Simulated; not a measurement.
# Two runs on Al$_{6}$P$_{6}$H

System: Al$_{6}$P$_{6}$H (defect cell, 13 atoms in the cell, total charge +1).
Method of run 1: DFT LDA, scalar-relativistic, plane waves, PAW, PAW set soft_1, no spin polarisation.

The structure derives from an entry of the Crystallography Open Database. Text and figures count atoms from 1; the logs count them from 0 in places.

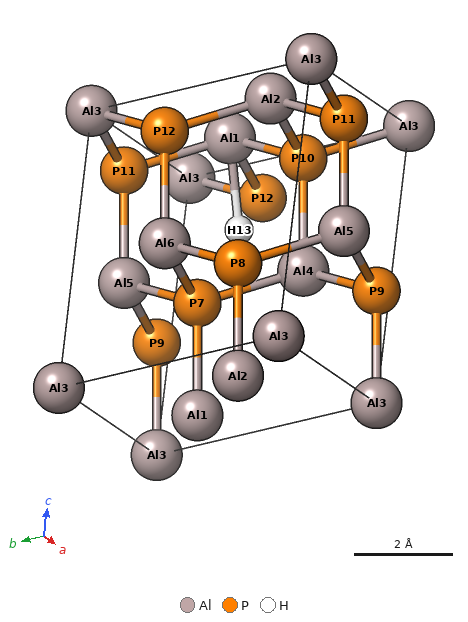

Fig. 1: The structure (ball-and-stick view of the cell of the calculation, seen at an oblique angle; atoms are numbered from 1 in the order of the input).

**Input, run 1**
```yaml
crystal:
  lattice:
    - [-5.4338979872, -2.7169489936, -2.7169489936]
    - [-2.7169489936, -5.4338979872, 2.7169489936]
    - [-5.4338979872, 2.7169489936, 2.7169489936]
  atoms:
    - { symbol: Al, position: [0.6666666667, 0.6666666667, 0.0] }
    - { symbol: Al, position: [0.3333333333, 0.3333333333, 0.0] }
    - { symbol: Al, position: [0.0, 0.0, 0.0] }
    - { symbol: Al, position: [0.8333333333, 0.3333333333, 0.5] }
    - { symbol: Al, position: [0.5, 0.0, 0.5] }
    - { symbol: Al, position: [0.1666666667, 0.6666666667, 0.5] }
    - { symbol: P, position: [0.5416666667, 0.6666666667, 0.375] }
    - { symbol: P, position: [0.2083333333, 0.3333333333, 0.375] }
    - { symbol: P, position: [0.875, 0.0, 0.375] }
    - { symbol: P, position: [0.7083333333, 0.3333333333, 0.875] }
    - { symbol: P, position: [0.375, 0.0, 0.875] }
    - { symbol: P, position: [0.0416666667, 0.6666666667, 0.875] }
    - { symbol: H, position: [-0.1458375688, 0.6666666667, 0.7152791896] }
total_charge: 1
basis:
  ecutwfc: 420
kpoints:
  mp_grid: { grid: [4, 4, 4] }
hamiltonian:
  xc: lda
  pseudopotentials: { kind: paw, paw: { folder: soft_1 } }
scf:
  occupations: { method: gaussian, width: 0.05 }
output:
  forces: true
  stress: true
  eigenvalues: true
```

Launched with:
```bash
dft run input.yaml --threads 4 --pin off --max-ram 8192MiB --backend cpu --events-out ev --progress --plain --runs-dir out
```

Hardware: 4 threads of Arm Neoverse N1, 98 GiB of memory available, shared host.

**Output, shortened to warnings, some set-up lines, iterations and results (run 1)**
```
Warning: [file] the record states the generating functional pbe (its physics header spells it `PBE`), which answers neither for hamiltonian.xc's functional nor for the lda family's — results may be inconsistent (PPs are generated against a specific XC)
Warning: [file] the record states the generating functional pbe (its physics header spells it `PBE`), which answers neither for hamiltonian.xc's functional nor for the lda family's — results may be inconsistent (PPs are generated against a specific XC)
Warning: [file] the record states the generating functional pbe (its physics header spells it `PBE`), which answers neither for hamiltonian.xc's functional nor for the lda family's — results may be inconsistent (PPs are generated against a specific XC)
Basis set: ecut = 420 eV, 4671 PW (Γ)
Symmetry: 2 space group operations
k-points: 24 of 64 (time reversal used)
Initial density: superposition of atomic densities (chi_scale 0.1, normalization cell, long waves kept (reshape's long-wave potential 0.01 eV rms))
[...]
SCF iter   1: F=—  HF=-7462.413655 eV  |F-HF|=—  |Δ(HF+E_count)|=         —  Δρ=4.81e-2  dr2=8.04e0  ethr=3.10e-3  ⟨swp⟩=8.6  Hψ=5438  notcnv=0  defer=74
SCF iter   2: F=—  HF=-7460.159734 eV  |F-HF|=—  |Δ(HF+E_count)|=    2.25e0  Δρ=2.38e-2  dr2=1.62e0  ethr=3.10e-3  ⟨swp⟩=3.0  Hψ=2054  notcnv=0  defer=154
SCF iter   3: F=—  HF=-7459.650751 eV  |F-HF|=—  |Δ(HF+E_count)|=   5.09e-1  Δρ=4.52e-3  dr2=5.50e-2  ethr=3.10e-3  ⟨swp⟩=2.9  Hψ=1430  notcnv=0  defer=154
SCF iter   4: F=—  HF=-7459.642617 eV  |F-HF|=—  |Δ(HF+E_count)|=   8.13e-3  Δρ=7.49e-4  dr2=1.64e-3  ethr=1.15e-4  ⟨swp⟩=3.1  Hψ=1443  notcnv=0  defer=146
SCF iter   5: F=—  HF=-7459.643187 eV  |F-HF|=—  |Δ(HF+E_count)|=   5.70e-4  Δρ=2.17e-4  dr2=1.62e-4  ethr=3.41e-6  ⟨swp⟩=2.7  Hψ=1327  notcnv=0  defer=146
SCF iter   6: F=—  HF=-7459.643205 eV  |F-HF|=—  |Δ(HF+E_count)|=   1.81e-5  Δρ=4.34e-5  dr2=8.24e-6  ethr=3.37e-7  ⟨swp⟩=2.0  Hψ=1172  notcnv=0  defer=146
SCF iter   7: F=—  HF=-7459.643164 eV  |F-HF|=—  |Δ(HF+E_count)|=   4.11e-5  Δρ=9.83e-6  dr2=5.39e-7  ethr=1.72e-8  ⟨swp⟩=2.0  Hψ=1278  notcnv=0  defer=146
SCF iter   8: F=-7459.643164 eV  HF=-7459.643164 eV  |F-HF|=8.93e-9  |Δ(HF+E_count)|=   8.13e-8  Δρ=2.93e-6  dr2=2.98e-8  ethr=2.08e-10  ⟨swp⟩=18.6  Hψ=6525  notcnv=0
SCF 1 converged in 8 iterations: F = -7459.643164 eV  dr2 = 2.98e-8
SCF converged after 8 iterations
Free energy (F): -7459.643164 eV
Harris-Foulkes:  -7459.643164 eV  (|F-HF|=8.93e-9)
Internal energy: -7459.641442 eV  (E = F + TS)
E sigma→0 (E₀):  -7459.642303 eV
Entropy (-TS):   -0.001722 eV (-0.132 meV/atom)
Fermi energy:    5.104502 eV
--- Per-component energies (eV) ---
  E_band       = 21.024966
  E_kinetic    = 555.311030
  E_local      = -470.092245  (includes V_loc(G=0)·N_el)
  E_nonlocal   = 265.737803
  E_hartree    = 144.840002
  E_xc         = -658.959187
  E_vxc        = -546.418847  (∫ρ·V_xc dr)
  E_paw        = -5847.502437  (= ΣΔE_a)
  E_vpaw       = -73.191604  (= ΣTr[D̂ρ^β])
  E_aug_tail   = -0.000716  (compensation charges beyond the density's cutoff)
  E_ewald      = -1450.014102
  E_core_change = 1.038409  (= ΣΔE_core)
  E_smearing   = -0.001722  (= −TS)
  E_closure    = 0.000000  (closes the sum)
  E_deformation_potential = 12.403516  (in the stress; not in F)
  Σ components = -7459.643164   (vs F -7459.643164, Δ=0.00e0)
--- Forces (eV/Å), atoms counted from 1 ---
  atom   1  Al     0.19956865     0.97045386     0.97045386
  atom   2  Al    -0.24499879     0.59273454    -0.37015081
  atom   3  Al    -0.24499879    -0.37015081     0.59273454
  atom   4  Al     0.09237143    -0.10735867    -0.08010946
  atom   5  Al     0.09237143    -0.08010946    -0.10735867
  atom   6  Al     0.40761073    -0.73274653    -0.73274653
  atom   7  P     -0.14767759     0.00032594     0.00032594
  atom   8  P      0.06273509    -0.10643563     0.17889549
  atom   9  P      0.06273509     0.17889549    -0.10643563
  atom  10  P      0.12423780    -0.13163281     0.02617025
  atom  11  P      0.12423780     0.02617025    -0.13163281
  atom  12  P      1.04925311    -0.04796985    -0.04796985
  atom  13  H     -1.57748755    -0.19218102    -0.19218102
  max |Σ_I F_I| component: 4.16e-5 eV/Å
--- Stress (GPa, compression-positive) ---
        0.056429      -0.073216      -0.073216
       -0.073216       3.344378       0.230205
       -0.073216       0.230205       3.344378
  P = ⅓ Tr σ = 2.2484 GPa (22.484 kbar)
```

For run 2 the input was changed thus:
```diff
-    - { symbol: H, position: [-0.1458375688, 0.6666666667, 0.7152791896] }
+    - { symbol: H, position: [-0.0902820132, 0.5555555556, 0.659723634] }
-  ecutwfc: 420
+  ecutwfc: "700 eV"
+  algorithm: density_mixing
+accuracy: high
```

Predict how the results change.

With the same functional and potentials, run 2 lies 12.3 meV per atom higher (other lines of the input change too). The largest force goes from 1.601 to 0.822 eV/Å. The SCF takes 11 iterations against 8. The irreducible k-points go from 24 to 36. The plane waves at Γ go from 4671 to 10157. On the same kind of shared host run 2 took about 4.2 times as long.

**Output, shortened to warnings, some set-up lines, iterations and results (run 2)**
```
Warning: [file] the record states the generating functional pbe (its physics header spells it `PBE`), which answers neither for hamiltonian.xc's functional nor for the lda family's — results may be inconsistent (PPs are generated against a specific XC)
Warning: [file] the record states the generating functional pbe (its physics header spells it `PBE`), which answers neither for hamiltonian.xc's functional nor for the lda family's — results may be inconsistent (PPs are generated against a specific XC)
Warning: [file] the record states the generating functional pbe (its physics header spells it `PBE`), which answers neither for hamiltonian.xc's functional nor for the lda family's — results may be inconsistent (PPs are generated against a specific XC)
Basis set: ecut = 700 eV, 10157 PW (Γ)
Symmetry: 1 space group operations
k-points: 36 of 64 (time reversal used)
Initial density: superposition of atomic densities (chi_scale 0.1, normalization cell, long waves kept (reshape's long-wave potential 0.01 eV rms))
[...]
SCF iter   1: F=—  HF=-7462.142571 eV  |F-HF|=—  |Δ(HF+E_count)|=         —  Δρ=4.80e-2  dr2=7.80e0  ethr=3.10e-3  ⟨swp⟩=8.8  Hψ=8180  notcnv=0  defer=110
SCF iter   2: F=—  HF=-7459.962181 eV  |F-HF|=—  |Δ(HF+E_count)|=    2.18e0  Δρ=2.34e-2  dr2=1.52e0  ethr=3.10e-3  ⟨swp⟩=3.0  Hψ=3020  notcnv=0  defer=221
SCF iter   3: F=—  HF=-7459.492860 eV  |F-HF|=—  |Δ(HF+E_count)|=   4.69e-1  Δρ=4.86e-3  dr2=6.27e-2  ethr=3.10e-3  ⟨swp⟩=2.9  Hψ=2187  notcnv=0  defer=221
SCF iter   4: F=—  HF=-7459.482514 eV  |F-HF|=—  |Δ(HF+E_count)|=   1.03e-2  Δρ=8.02e-4  dr2=2.16e-3  ethr=1.31e-4  ⟨swp⟩=3.0  Hψ=1874  notcnv=0  defer=221
SCF iter   5: F=—  HF=-7459.482958 eV  |F-HF|=—  |Δ(HF+E_count)|=   4.44e-4  Δρ=2.82e-4  dr2=2.74e-4  ethr=4.51e-6  ⟨swp⟩=2.4  Hψ=1820  notcnv=0  defer=221
SCF iter   6: F=—  HF=-7459.483006 eV  |F-HF|=—  |Δ(HF+E_count)|=   4.73e-5  Δρ=7.50e-5  dr2=2.80e-5  ethr=5.72e-7  ⟨swp⟩=2.1  Hψ=1668  notcnv=0  defer=221
SCF iter   7: F=—  HF=-7459.482977 eV  |F-HF|=—  |Δ(HF+E_count)|=   2.87e-5  Δρ=1.62e-5  dr2=1.05e-6  ethr=5.84e-8  ⟨swp⟩=2.1  Hψ=1910  notcnv=0  defer=221
SCF iter   8: F=-7459.482977 eV  HF=-7459.482977 eV  |F-HF|=4.38e-8  |Δ(HF+E_count)|=   4.68e-8  Δρ=4.54e-6  dr2=8.55e-8  ethr=2.08e-10  ⟨swp⟩=19.3  Hψ=10086  notcnv=0
SCF iter   9: F=—  HF=-7459.482977 eV  |F-HF|=—  |Δ(HF+E_count)|=   9.83e-9  Δρ=1.18e-6  dr2=5.96e-9  ethr=1.78e-10  ⟨swp⟩=2.2  Hψ=1649  notcnv=0
SCF iter  10: F=—  HF=-7459.482977 eV  |F-HF|=—  |Δ(HF+E_count)|=  8.96e-10  Δρ=4.21e-7  dr2=9.06e-10  ethr=1.24e-11  ⟨swp⟩=2.2  Hψ=1687  notcnv=0
SCF iter  11: F=-7459.482977 eV  HF=-7459.482977 eV  |F-HF|=7.19e-11  |Δ(HF+E_count)|=  4.37e-11  Δρ=1.67e-7  dr2=1.20e-10  ethr=1.00e-12  ⟨swp⟩=4.0  Hψ=5475  notcnv=0
SCF 1 converged in 11 iterations: F = -7459.482977 eV  dr2 = 1.20e-10
SCF converged after 11 iterations
Free energy (F): -7459.482977 eV
Harris-Foulkes:  -7459.482977 eV  (|F-HF|=7.19e-11)
Internal energy: -7459.480386 eV  (E = F + TS)
E sigma→0 (E₀):  -7459.481682 eV
Entropy (-TS):   -0.002590 eV (-0.199 meV/atom)
Fermi energy:    5.008562 eV
--- Per-component energies (eV) ---
  E_band       = 22.158136
  E_kinetic    = 554.212952
  E_local      = -465.742089  (includes V_loc(G=0)·N_el)
  E_nonlocal   = 265.651125
  E_hartree    = 143.485479
  E_xc         = -658.501989
  E_vxc        = -545.837561  (∫ρ·V_xc dr)
  E_paw        = -5847.407075  (= ΣΔE_a)
  E_vpaw       = -73.097249  (= ΣTr[D̂ρ^β])
  E_aug_tail   = 0.000027  (compensation charges beyond the density's cutoff)
  E_ewald      = -1452.217224
  E_core_change = 1.038409  (= ΣΔE_core)
  E_smearing   = -0.002590  (= −TS)
  E_closure    = 0.000000  (closes the sum)
  E_deformation_potential = 12.403516  (in the stress; not in F)
  Σ components = -7459.482977   (vs F -7459.482977, Δ=0.00e0)
--- Forces (eV/Å), atoms counted from 1 ---
  atom   1  Al     0.02630323     0.12439293     0.39004788
  atom   2  Al     0.38725851    -0.04981080    -0.11961390
  atom   3  Al    -0.24107472    -0.24212655     0.18712425
  atom   4  Al     0.41138087     0.08721451     0.02777617
  atom   5  Al    -0.21277641     0.15660414    -0.05370127
  atom   6  Al    -0.04644633    -0.53890813    -0.07796330
  atom   7  P     -0.04538089     0.02406966    -0.04002980
  atom   8  P     -0.09264013     0.10476780     0.41657067
  atom   9  P      0.10696181     0.03831349    -0.07530766
  atom  10  P     -0.06344627    -0.13957010    -0.01185480
  atom  11  P     -0.05254183     0.05896618    -0.01439378
  atom  12  P      0.37860489     0.14990823    -0.06710885
  atom  13  H     -0.55620355     0.22617899    -0.56154641
  max |Σ_I F_I| component: 7.97e-7 eV/Å
--- Stress (GPa, compression-positive) ---
        1.698126      -0.242961       0.322702
       -0.242961       2.430327      -0.234567
        0.322702      -0.234567       1.707484
  P = ⅓ Tr σ = 1.9453 GPa (19.453 kbar)
```

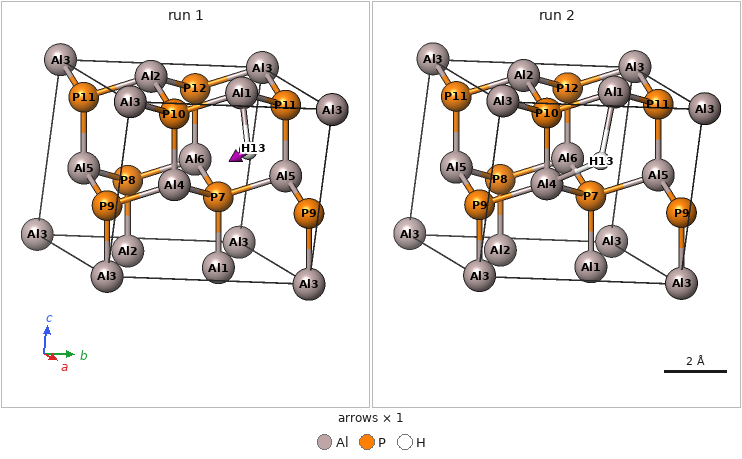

Fig. 2: The two input geometries at one scale (ball-and-stick view of the cell of the calculation, seen slightly off an axis). The pink arrows on the first give the shifts of the atoms relative to the cell, at true length. The largest move is that of H13, 0.74 Å. P and Al stay in place. The lattice vectors keep their values. Among the contacts that change: Al4–H13 2.914 → 2.283 Å, Al1–H13 1.890 → 2.283 Å.

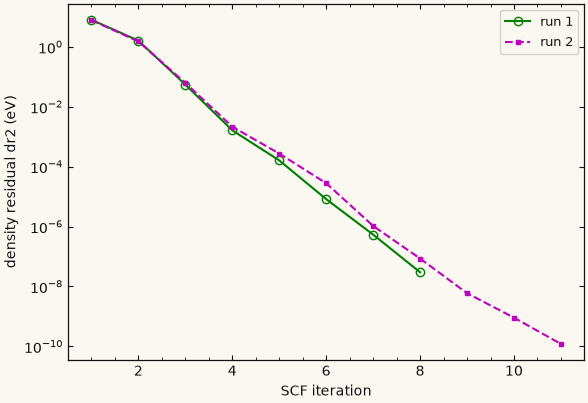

Fig. 3: Convergence of the two runs: density residual dr2 against the SCF iteration. Run 1 takes 8 iterations in all, and run 2 takes 11.

**The two runs side by side**

| quantity | run 1 | run 2 |
| --- | --- | --- |
| outcome | converged | converged |
| free energy per atom (eV) | −573.8187 | −573.8064 |
| largest force (eV/Å) | 1.601 | 0.822 |
| SCF iterations | 8 | 11 |
| irreducible k-points | 24 | 36 |
| plane waves at Γ | 4671 | 10157 |
| wall time (shared host) | 8.4 s | 36 s |

For both runs: Warnings: the PAW datasets were made with another functional.
